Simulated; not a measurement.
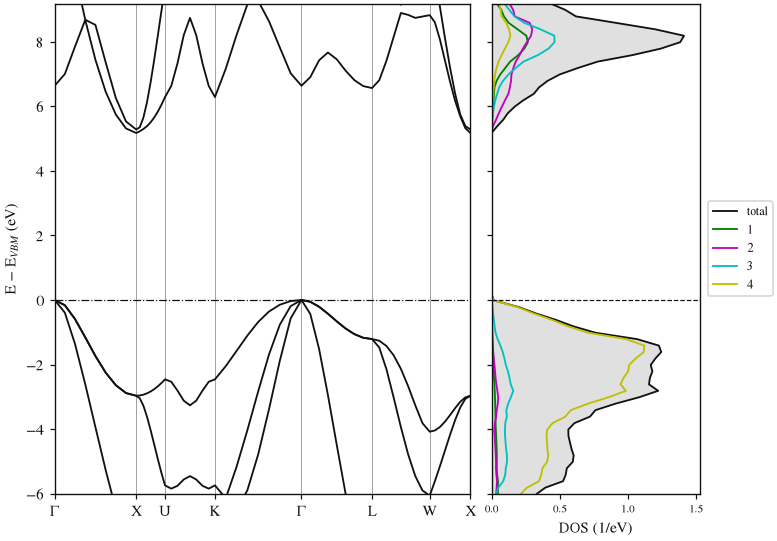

Band structure and density of states. Energies are counted from the top of the valence band. The path runs straight from each named point to the next. The partial curves are projected on Löwdin-orthogonalised atomic shells.

Calculation on AlN, space group Fm-3m (No. 225), 2 atoms in the cell.

Method: DFT, PBE, PAW with the program's default frozen-core files, scalar-relativistic, no spin polarisation, 10×10×10 k mesh, 420 eV cutoff, Fermi-Dirac smearing of 0.02 eV.

Q: The numbered curves are projections. Which is which? The candidates: Al 3p, Al 3s, N 2p, N 2s.

A: 1 is N 2s; 2 is Al 3s; 3 is Al 3p; 4 is N 2p.

Q: What does the band structure say about the gap?

A: The material is gapped. The gap along this path is 5.17 eV and indirect, from the valence-band top at Γ to the conduction-band bottom at X; the smallest direct gap is 6.64 eV, at Γ.

The cell is at 26 GPa in this functional.

Timing: the run behind this (2 atoms in its input) took 14 s (wall time) on one thread (processor not recorded). The program was a development build.
